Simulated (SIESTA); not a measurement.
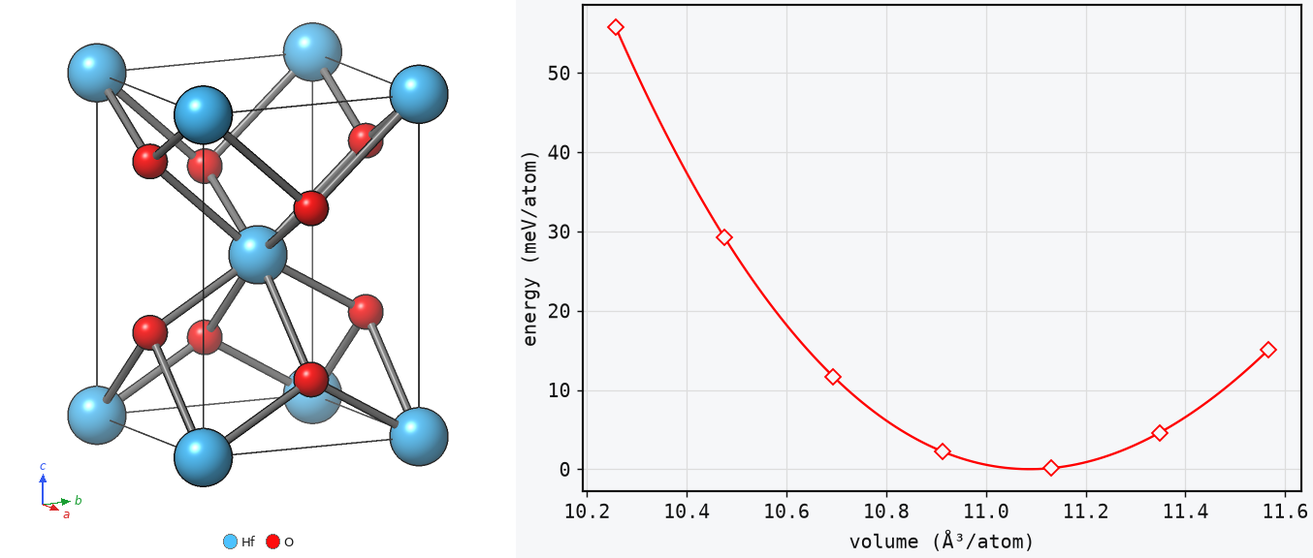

The plot gives the computed energy against volume for HfO₂, space group P4_2/nmc (No. 137). The conventional cell is drawn beside the plot.

Starting cell:
```
Hf O
1.0
     3.55802    0.00000    0.00000
     0.00000    3.55802    0.00000
     0.00000    0.00000    5.17186
Hf O
2 4
Direct
  0.00000 0.00000 0.00000
  0.50000 0.50000 0.50000
  0.00000 0.50000 0.19721
  0.50000 0.00000 0.30279
  0.50000 0.00000 0.80279
  0.00000 0.50000 0.69721
```

How it was computed, with SIESTA 5.4.2: DFT in numerical atomic orbitals with pseudopotentials, no spin polarisation; energies at scaled volumes of the given cell, shape and fractions fixed, counted from the fit's minimum, third-order Birch-Murnaghan fit. Level: PBEsol.

- k mesh: 8×8×5
- occupations: Fermi–Dirac
- smearing width: 0.05 eV
- potentials: PseudoDojo 0.4 standard, converted to PSML, two zetas on semicore shells
- program settings: basis DZP, mesh cutoff 800 Ry

From this curve and the settings, what does the calculation give for the pressure at the same points?

The pressure falls from 23.06 GPa at volume 10.26 Å³/atom to −9.75 GPa at 11.57 Å³/atom, and changes sign near 11.09 Å³/atom.

```tsv
volume (Å³/atom)	pressure (GPa)
10.26	23.06
10.48	16.04
10.69	9.86
10.91	4.14
11.13	-0.95
11.35	-5.54
11.57	-9.75
```

Limits of the calculation: mulliken charges mean little with such far-reaching orbitals; short basis over semicore shells; the atomic fractions, and in a volume scan the shape, are frozen while scaling, which makes layered, chain and framework solids too stiff.

The PBEsol equation of state behind this (6 atoms in its input) took 14 min (wall time) on one thread of Arm Neoverse V2. The host was shared with other jobs.
